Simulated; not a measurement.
System: Sb, space group Pm-3m (No. 221).

Structure:
```xyz
1
Lattice="3.1600 0.0000 0.0000 0.0000 3.1600 0.0000 0.0000 0.0000 3.1600" Properties=species:S:1:pos:R:3 pbc="T T T"
Sb    0.0000    0.0000    0.0000
```

How it was computed, with an electronic-structure code: periodic Kohn-Sham DFT of a crystal at fixed atoms, scaled to the stated factor times the given cell; pressure positive in compression. Level: PBE.

method frozen-core PAW; relativity scalar; k mesh 13×13×13; occupations Fermi–Dirac; smearing width 0.05 eV; wave cutoff 420 eV; PAW set soft_2.

V(given) is 31.55 Å³/atom.

Predict the pressure against V/V(given). The V/V(given) takes the values 0.9400, 0.9405, 0.9600, 0.9700, 0.9800, 0.9900, 1.0000, 1.0100, 1.0200, 1.0300, 1.0400, 1.0600.

The pressure falls from 0.655 GPa at V/V(given) 0.9400 to −4.702 GPa at 1.0600, and changes sign near 0.951. The volume at zero pressure from a fit of the pressures is 30 Å³/atom. The bulk modulus from that fit is 56.1 GPa.

| V/V(given) | pressure (GPa) |
| --- | --- |
| 0.9400 | 0.655 |
| 0.9405 | 0.624 |
| 0.9600 | −0.532 |
| 0.9700 | −1.071 |
| 0.9800 | −1.578 |
| 0.9900 | −2.055 |
| 1.0000 | −2.504 |
| 1.0100 | −2.927 |
| 1.0200 | −3.325 |
| 1.0300 | −3.700 |
| 1.0400 | −4.054 |
| 1.0600 | −4.702 |

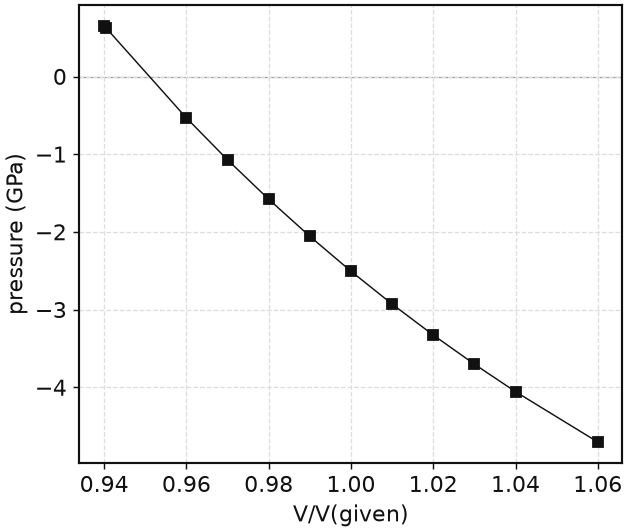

Note: no spin-orbit coupling on heavy atoms.

Time and hardware: 12 timed runs behind this needed 1.5 to 3.8 s of wall time each (median 1.6 s), on one thread of Intel Xeon 6975P-C (Granite Rapids). Launch command: `dft run input.yaml --threads 1 --pin off --max-ram 3072MiB --backend cpu --events-out ev --progress --plain --runs-dir out`. The hosts were shared with other jobs. The program was a development build.
